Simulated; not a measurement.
Start from this file.

```cif
data_structure
_symmetry_space_group_name_H-M 'P 1'
_symmetry_Int_Tables_number 1
_cell_length_a 5.6479
_cell_length_b 5.6479
_cell_length_c 10.1751
_cell_angle_alpha 90.000
_cell_angle_beta 90.000
_cell_angle_gamma 90.000
_cell_volume 324.57
loop_
_atom_site_label
_atom_site_type_symbol
_atom_site_fract_x
_atom_site_fract_y
_atom_site_fract_z
_atom_site_occupancy
Ag1 Ag 0.00000 0.00000 0.00000 1
Ag2 Ag 0.50000 0.00000 0.75000 1
Al1 Al 0.50000 0.50000 0.00000 1
Al2 Al 0.00000 0.50000 0.75000 1
S1 S 0.80000 0.75000 0.62500 1
S2 S 0.25000 0.70000 0.87500 1
S3 S 0.20000 0.25000 0.62500 1
S4 S 0.75000 0.30000 0.87500 1
Ag3 Ag 0.50000 0.50000 0.50000 1
Ag4 Ag 0.00000 0.50000 0.25000 1
Al3 Al 0.00000 0.00000 0.50000 1
Al4 Al 0.50000 0.00000 0.25000 1
S5 S 0.30000 0.25000 0.12500 1
S6 S 0.75000 0.20000 0.37500 1
S7 S 0.70000 0.75000 0.12500 1
S8 S 0.25000 0.80000 0.37500 1
```

**What would you see if this were drawn?**

The compound is AlAgS2. The space group is I-42d (No. 122); the lattice is body-centred tetragonal. The structure is of the kind named chalcopyrite. One cell contains 4 Al, 4 Ag, 8 S, 16 atoms in all. The polyhedra are AgS4 tetrahedra and AlS4 tetrahedra; they share corners. Each Ag atom is coordinated by four S in a distorted tetrahedral arrangement at 2.55 Å. About every Al there are four S in a tetrahedral arrangement at 2.21 Å. The S atoms are each bonded to two Ag and two Al in a distorted tetrahedral arrangement (2.55 Å to Ag, 2.21 Å to Al). The bonds build a three-dimensional framework.

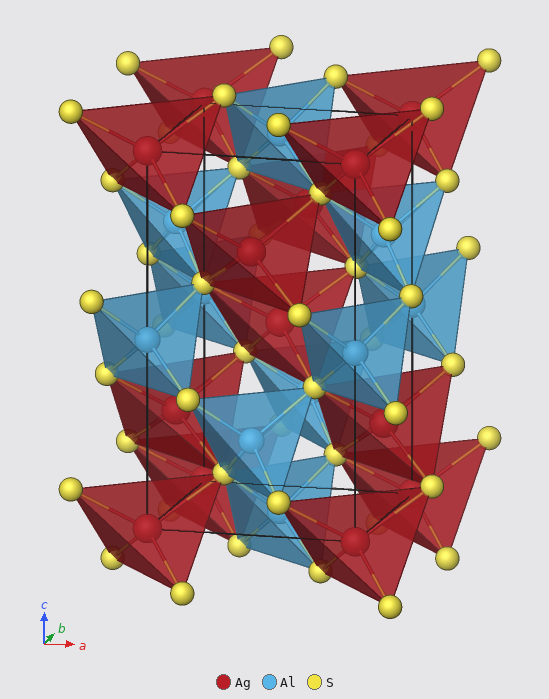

View slightly off an axis, drawn as a polyhedral model. Thin lines show the conventional unit cell, with boundary atoms drawn in all their periodic places. Some neighbours outside the box are added.

The structure is a structure as deposited in the Crystallography Open Database, scaled to 97.5 % of the listed volume; no relaxation was done. The program was used for an electronic-structure calculation on it.

At this level of theory the cell isn't at rest (compressed, at 4 GPa), so its distances can differ from those at equilibrium, the more so the softer the solid.

Time and hardware: the run behind this (8 atoms in its input) took 1.8 min of wall time on one thread (processor not recorded). The program was a development build.
